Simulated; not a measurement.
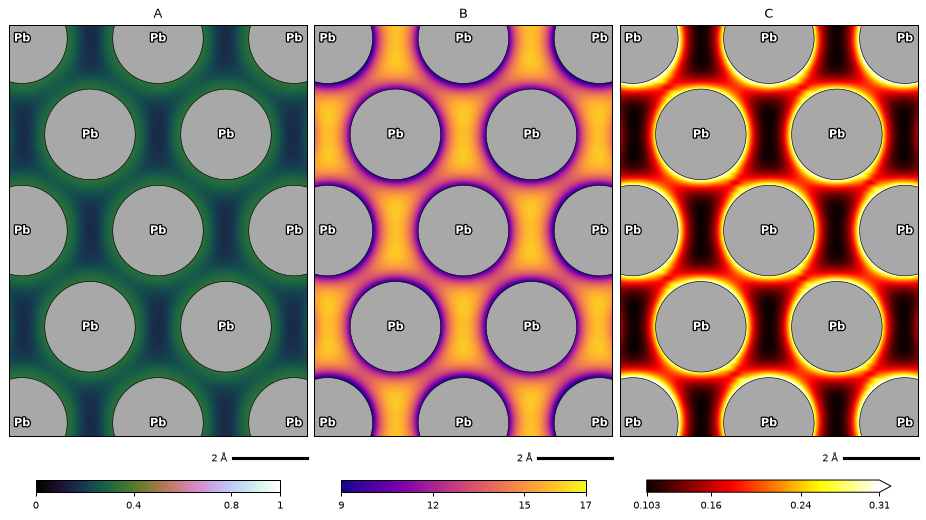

Pb: 3 fields on the (101̄) plane of the conventional cell, with unlabelled colour scales. Grey discs cover the atomic cores.

Space group Im-3m; a cell that goes back to a database of computed crystals (as listed there, or changed since), not necessarily the ambient phase; computed pressure about 17 GPa in this cell.

The calculation used Kohn-Sham DFT of a periodic cell, PBE, PseudoDojo LDA.

Match the panels to the quantities (electron localisation function, electrostatic potential energy of an electron and valence pseudo-density).

Answer. Panel A: electron localisation function. Panel B: electrostatic potential energy of an electron (low next to the atoms, rising into the space between them). Panel C: valence pseudo-density. From the grid: Pb–Pb (3.18 Å): the density is about 0.2 e/Å³ at the midpoint; the ELF is about 0.25 at the midpoint; no shared electron pair shows on this line.

The PBE single point behind this took 1.6 s of wall time on one thread of Arm Neoverse V1, with a peak memory of 0.25 GiB. The command was `dft run input.yaml --threads 1 --pin off --max-ram 2560MiB --backend cpu --events-out ev --progress --plain --runs-dir out`. The host was shared, and the program was a development build.
